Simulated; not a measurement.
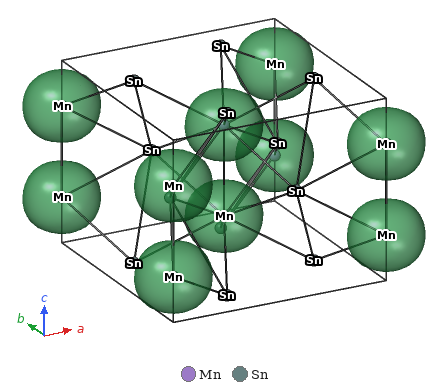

Figure 1: MnSn₂. Isosurface of the spin density (up minus down) at +0.08 e/Å³ (green), seen at an oblique angle. Sticks mark near contacts.

Space group I4/mcm; the SCF solution may not be the lowest one; the program warned that another magnetic order may lie lower; spin-polarised.

Computed with DFT r2SCAN, scalar-relativistic, plane waves, PAW.

```
CELL_PARAMETERS angstrom
6.65900 0.00000 0.00000
0.00000 6.65900 0.00000
0.00000 0.00000 5.44700
ATOMIC_POSITIONS crystal
Mn 0.00000 0.00000 0.25000
Mn 0.50000 0.50000 0.75000
Mn 0.00000 0.00000 0.75000
Mn 0.50000 0.50000 0.25000
Sn 0.16230 0.66230 0.00000
Sn 0.66230 0.16230 0.50000
Sn 0.33770 0.16230 0.00000
Sn 0.83770 0.66230 0.50000
Sn 0.83770 0.33770 0.00000
Sn 0.33770 0.83770 0.50000
Sn 0.16230 0.33770 0.50000
Sn 0.66230 0.83770 0.00000
```

**Describe the spin distribution.**

The largest spin moments sit on Mn: +3.2 μB (×4) in one cell of 12 atoms, with smaller moments on other sites: Sn (up to −0.12 μB): parallel main moments (a ferromagnetic arrangement) in this solution. The cell of the calculation (6 atoms) carries 5.6 μB of net spin moment.

Run time: the r2SCAN single point behind this (6 atoms in its input) needed 6.9 min on one thread of Intel Xeon at 2.5 GHz (Skylake/Cascade Lake), with a peak memory of 1.2 GiB. Command: `dft run input.yaml --threads 1 --pin off --max-ram 2560MiB --backend cpu --events-out ev --progress --plain --runs-dir out`. The host was shared with other jobs. The program was a development build.
